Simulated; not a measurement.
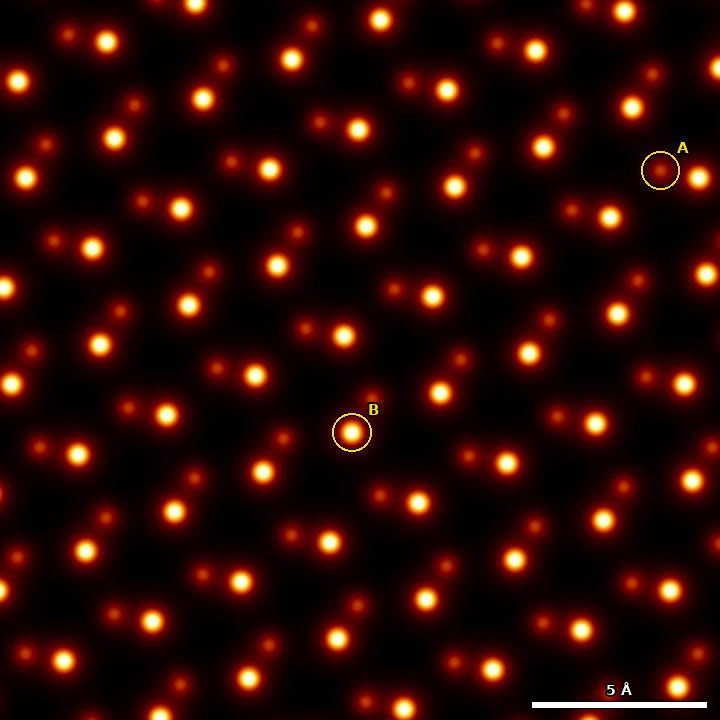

Map of the projected electrostatic potential of GaN (P6_3mc, No. 186) along [100]. Computed as the sum of neutral-atom potentials (tabulated electron scattering factors, B = 0.5 Å²) projected along the beam and smoothed by 0.25 Å; brighter is more positive. Model: the geometry relaxed at fixed volume with DFT PBEsol, scalar-relativistic, plane waves, PAW.

```yaml
crystal:
  lattice:
    - [3.22462, 0.00000, 0.00000]
    - [-1.61231, 2.79261, 0.00000]
    - [0.00000, 0.00000, 5.25364]
  atoms:
    - { symbol: Ga, position: [0.33333, 0.66667, 0.99919] }
    - { symbol: Ga, position: [0.66667, 0.33333, 0.49919] }
    - { symbol: N, position: [0.33333, 0.66667, 0.37581] }
    - { symbol: N, position: [0.66667, 0.33333, 0.87581] }
```

Assign the marked columns.

Answer. A: N (1 N per 3.22 Å along the beam; about 35 % of the brightest peak). B: Ga (1 Ga per 3.22 Å along the beam; the brightest kind). Brightness is counted from the darkest point of the image.

The PBEsol fixed-volume relaxation behind this (4 atoms in its input) took 7.1 s on 4 threads (processor not recorded). The program was a development build.
